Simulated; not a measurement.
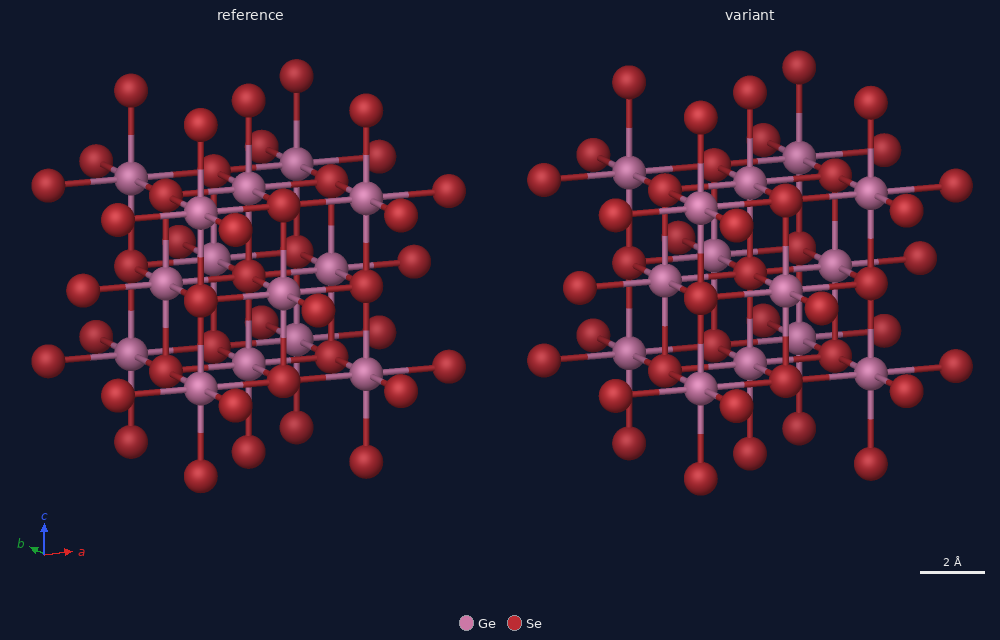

Left: a symmetric starting cell of GeSe. Right: the same structure after one change, at the same scale. A ball-and-stick model of the conventional cell (4 times the calculation's cell), seen slightly off an axis. Lengths and directions refer to the drawn axes.

These are results of an electronic-structure code, DFT r2SCAN, scalar-relativistic, plane waves, PAW, not measurements. Settings: plane-wave cutoff 500 eV; k-point mesh 14 × 14 × 14; occupations gaussian; smearing width 0.1 eV; no spin polarisation.

> What was changed?

All lengths are scaled by +2.8 % (volume +8.6 %), the atoms keeping their fractional coordinates. No relaxation follows. The starting cell wasn't computed here and needn't be at equilibrium, so pressure and forces aren't due to the change alone.

> What does the change do?

Among the bonded contacts that change: Ge–Se 2.808 → 2.887 Å. The space group stays Fm-3m (No. 225). The pressure is −4.3 GPa (not all of it need come from the change, since the unchanged cell can be under pressure at this level too). All forces vanish by symmetry.

Cost: the r2SCAN single point behind this (2 atoms in its input) took 19 s of wall time on one thread (processor not recorded). Command: `dft run input.yaml --threads 1 --pin off --max-ram 1331MiB --backend cpu --events-out ev --progress --plain --runs-dir out`. The program was a development build.
